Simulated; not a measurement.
System: AlFe, space group Pm-3m (No. 221).

The given structure:
```yaml
crystal:
  lattice:
    - [2.91000, 0.00000, 0.00000]
    - [0.00000, 2.91000, 0.00000]
    - [0.00000, 0.00000, 2.91000]
  atoms:
    - { symbol: Al, position: [0.00000, 0.00000, 0.00000] }
    - { symbol: Fe, position: [0.50000, 0.50000, 0.50000] }
```

Method: deformation of a crystal at fixed volume, lengths along the axis scaled against those across it, fractional coordinates fixed, by plane-wave density functional theory with PAW datasets, free energies less that of the undisturbed cell, pressure positive in compression; scalar-relativistic. Level: PBE, collinear spin.

- wave cutoff: 420 eV
- k mesh: 18×18×18
- occupations: Gaussian
- smearing width: 0.15 eV
- k shift: (0, 0, 0) (mesh steps)
- start: as given
- path: tetragonal
- axis direction: (0, 0, 1) (Cartesian unit vector)

Predict the energy change, pressure and total moment against relative axial ratio. The relative axial ratio takes the values 0.707, 0.850, 1.000, 1.414.

The energy change is 438 meV/atom at relative axial ratio 0.707 and 61 meV/atom at 1.414; the lowest computed point is at relative axial ratio 1.000 (0 meV/atom), and no other minimum shows among the points. The pressure goes from 14.9 GPa at relative axial ratio 0.707 to 3.7 GPa at 1.414, not monotonically, with a low of −5.9 GPa at 1.000, and changes sign near 0.86 and 1.25. The total moment goes from 1.758 μB/cell at relative axial ratio 0.707 to 1.682 μB/cell at 1.414, not monotonically, with a low of 0.728 μB/cell at 1.000.

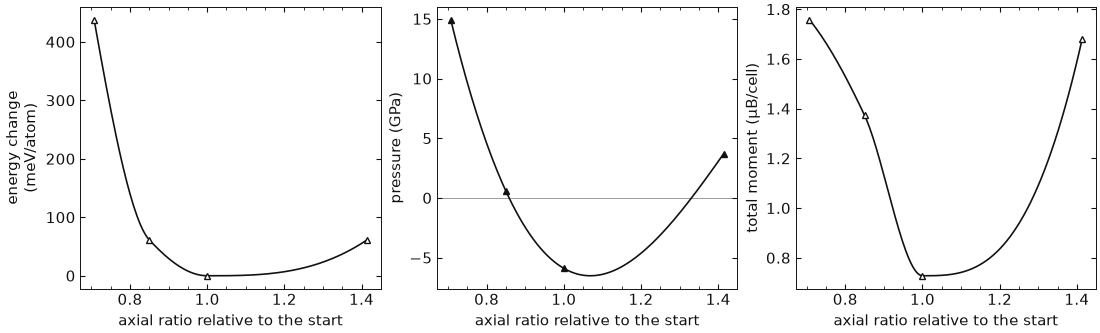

Keep in mind: reference crystal is not relaxed; state may not be the lowest.

Time and hardware: 4 of the runs behind this (PBE single point; inputs of 2 atoms) needed 11 to 34 s of wall time each, on one thread (processor not recorded). The program was a development build.
